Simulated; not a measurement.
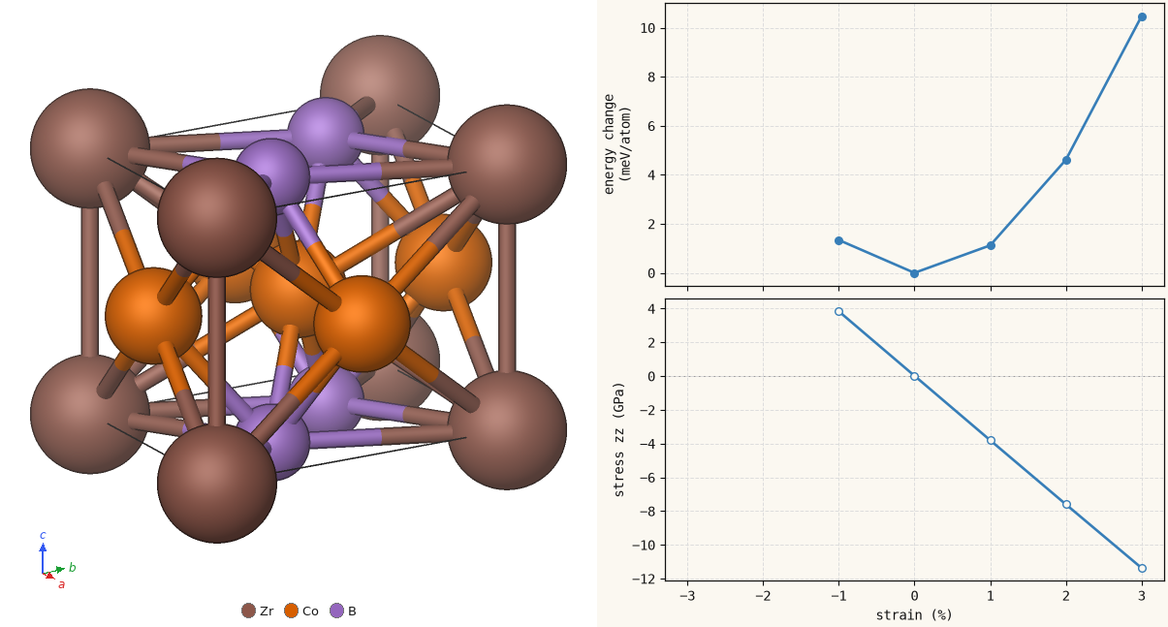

Plotted: energy change and stress zz against strain for ZrCo₃B₂, space group P6/mmm (No. 191). The cell is drawn beside the plot.

Cell as given: a = 4.795 Å, b = 4.795 Å, c = 3.022 Å, α = 90.00°, β = 90.00°, γ = 120.00°; 6 atoms.

Computed with an electronic-structure code: energy, stress and cell of a relaxed crystal along a series of strains, atoms and what the cell freedom names relaxed within the symmetry; stress is positive in compression; plane waves with PAW datasets, Γ-centred k mesh; energies extrapolated to zero smearing. Level: PBEsol, no spin polarisation.

wave cutoff 420 eV; k mesh 12×12×12; occupations Gaussian; smearing width 0.1 eV; strain kind stretch along c with a and b held; cell freedom cell held, only c stretched.

The points at strain −3 % and −2 % are left out of the plot. What values does the calculation give there?

| strain (%) | energy change (meV/atom) | stress zz (GPa) |
| --- | --- | --- |
| −3 | 11.18 | 11.31 |
| −2 | 5.10 | 7.60 |

Keep in mind: no spin polarisation, a magnetic state may lie lower.

Cost: 7 timed runs behind this (PBEsol single point; inputs of 6 atoms) took 6.2 to 9.6 s of wall time each (median 8.6 s), on one thread of AMD EPYC 9R45 (Zen 5). The hosts were shared, so the times are rough. The program was a development build.
